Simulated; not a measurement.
Read the following structure.

```cif
data_structure
_symmetry_space_group_name_H-M 'P 1'
_symmetry_Int_Tables_number 1
_cell_length_a 3.2093
_cell_length_b 3.2093
_cell_length_c 5.1582
_cell_angle_alpha 90.000
_cell_angle_beta 90.000
_cell_angle_gamma 120.000
_cell_volume 46.01
loop_
_atom_site_label
_atom_site_type_symbol
_atom_site_fract_x
_atom_site_fract_y
_atom_site_fract_z
_atom_site_occupancy
Mg1 Mg 0.33333 0.66667 0.25000 1
Mg2 Mg 0.66667 0.33333 0.75000 1
```

Interpret the file: composition, symmetry and coordination.

The element is magnesium. Space group: P6_3/mmc (No. 194). Lattice: primitive hexagonal. Structure type: hexagonal close-packed (Mg type). The cell holds two atoms. Around each Mg lie twelve Mg in an anticuboctahedral arrangement at 3.18 to 3.21 Å. The bonds build a three-dimensional framework.

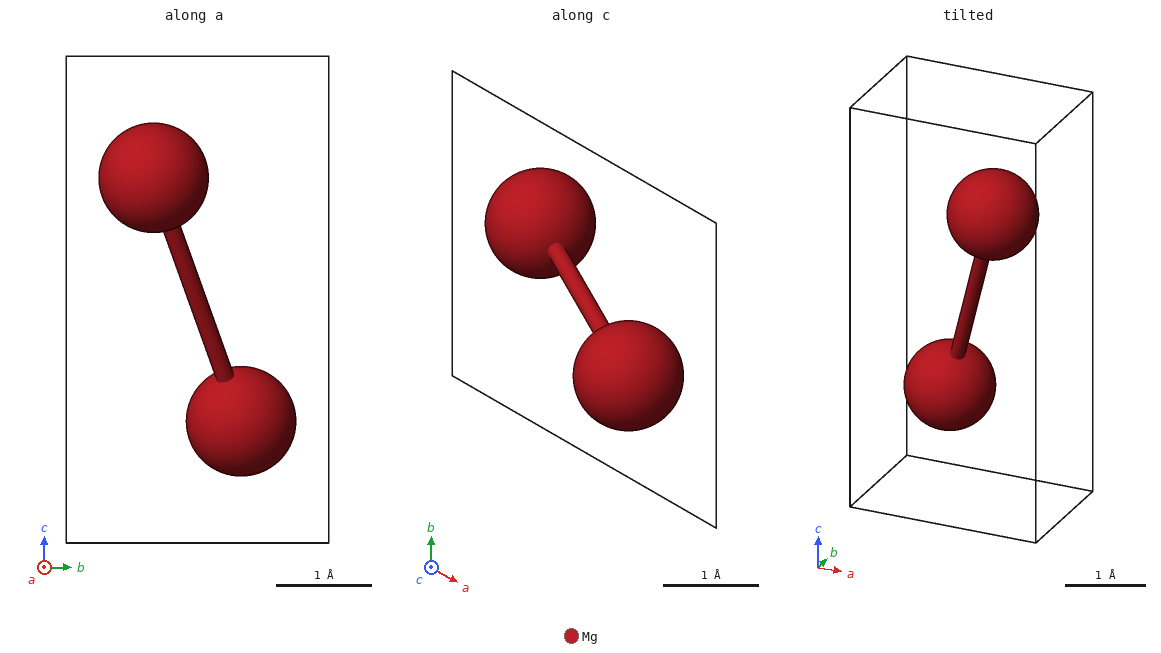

The image is a ball-and-stick drawing of a crystal, viewed along the a axis, along the c axis and slightly off an axis. The parallelepiped is the conventional unit cell. Colours: magnesium red.

The structure comes from a structure as deposited in the Crystallography Open Database. The cell was then strained or its atoms displaced on purpose. It was the input of a calculation with the program.

Cost: the run behind this (2 atoms in its input) took 2 s on one thread of Arm Neoverse V1, with a peak memory of 0.25 GiB. Launch command: `dft run input.yaml --threads 1 --pin off --max-ram 3072MiB --backend cpu --events-out ev --progress --plain --runs-dir out`. The host was shared with other jobs. The program was a development build.
